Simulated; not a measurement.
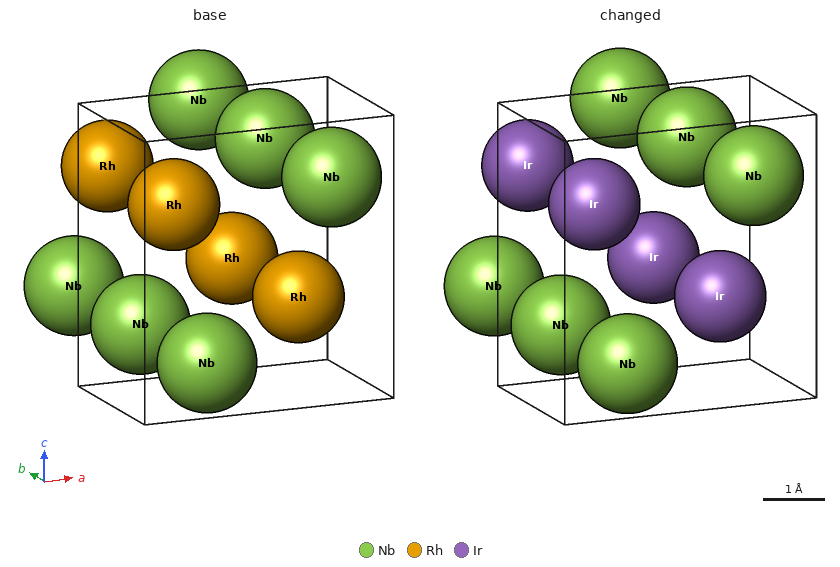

Left: a crystal of NbRh (set up in Pmma). Right: the same structure after one change, at the same scale. The picture is a spheres-only view of the cell of the calculation, repeated 1 × 2 × 1 with one cell outlined, seen slightly off an axis.

These are results of DFT PBEsol, scalar-relativistic, plane waves, PAW, not measurements. (plane-wave cutoff 420 eV; k-point mesh 10 × 16 × 10; occupations gaussian; smearing width 0.1 eV; no spin polarisation)

Q: What was changed?

A: Every rhodium atom is replaced by iridium, which gives NbIr. Cell and atoms are relaxed again (to zero pressure within 0.1 GPa, forces under 0.01 eV/Å).

Q: And its effect?

A: The volume per atom goes from 15.40 to 15.65 Å³. The volume changes by +1.6 %, with a 4.517 → 4.564 Å (+1.0 %), b 2.803 → 2.814 Å (+0.4 %), c 4.864 → 4.874 Å (+0.2 %). The space group stays Pmma (No. 51).

Of two of the runs behind this (PBEsol cell relaxation; inputs of 4 atoms), the shorter needed 1.8 min of wall time and the longer 3.6 min, on one thread of Arm Neoverse V1 or virtual AMD Turin (Zen 5). The hosts were shared, and the program was a development build.
